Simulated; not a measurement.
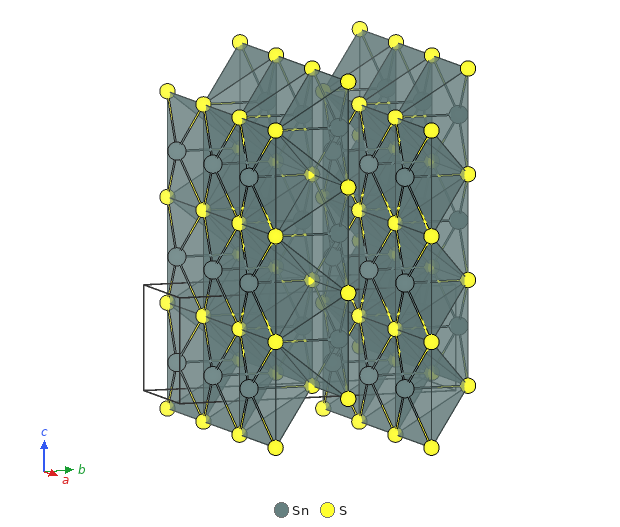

Polyhedra are drawn about Sn (bonds: S–Sn below 3.3 Å); other atoms are plain spheres.

The compound is SnS (space group Cmcm, No. 63), taken as a calculation's input that goes back to an entry of the Crystallography Open Database (an earlier step may have relaxed or displaced it).

Sharing among the drawn polyhedra:

| site | polyhedron | corner-sharing neighbours | edge-sharing | face-sharing | bond (Å) |
| --- | --- | --- | --- | --- | --- |
| Sn | SnS5 square pyramid | 4 | 8 | 0 | 2.63–2.96 |

They form layers of corner- and edge-sharing square pyramids parallel to (010).

Time and hardware: the PBEsol single point behind this (16 atoms in its input) took 9 s of wall time on 4 threads (processor not recorded). The program was a development build.
